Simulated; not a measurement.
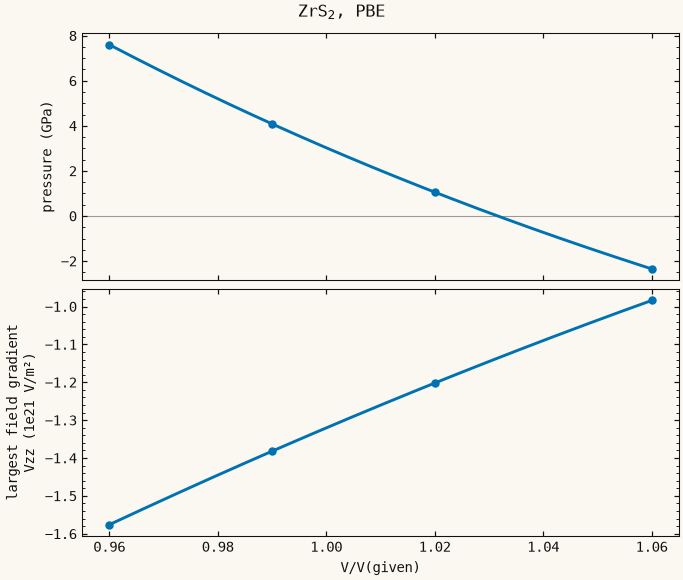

The figure shows the pressure and largest field gradient Vzz against V/V(given) for ZrS₂, space group P-3m1 (No. 164).

Cell as given: a = 3.630 Å, b = 3.630 Å, c = 5.850 Å, α = 90.00°, β = 90.00°, γ = 120.00°; 3 atoms.

Computed with an electronic-structure code: periodic Kohn-Sham DFT of a crystal at fixed atoms, scaled to the stated factor times the given cell; pressure positive in compression. Level: PBE.

```csv
setting,value
method,all-electron PAW
relativity,scalar
k mesh,10×10×5
occupations,Fermi–Dirac
smearing width,0.01 eV
nucleus,Gaussian
```

V(given) is 22.25 Å³/atom.

Question: What does the pressure do across the range?

Answer: It falls from 7.602 GPa at V/V(given) 0.96 to −2.346 GPa at 1.06, and changes sign near 1.03.

Question: Read off the course of the largest field gradient Vzz.

Answer: It rises from −1.576 1e21 V/m² at V/V(given) 0.96 to −0.984 1e21 V/m² at 1.06.

Caveats: the atomic fractions, and in a volume scan the shape, are frozen while scaling, which makes layered, chain and framework solids too stiff.

Cost: 4 timed runs behind this (inputs of 3 atoms) took 7.1 to 9.6 s of wall time each, on one thread of Intel Xeon 6975P-C (Granite Rapids). Launch command: `dft run input.yaml --threads 1 --pin off --max-ram 4096MiB --backend cpu --events-out ev --progress --plain --runs-dir out`. The hosts were shared, so the times are rough. The program was a development build.
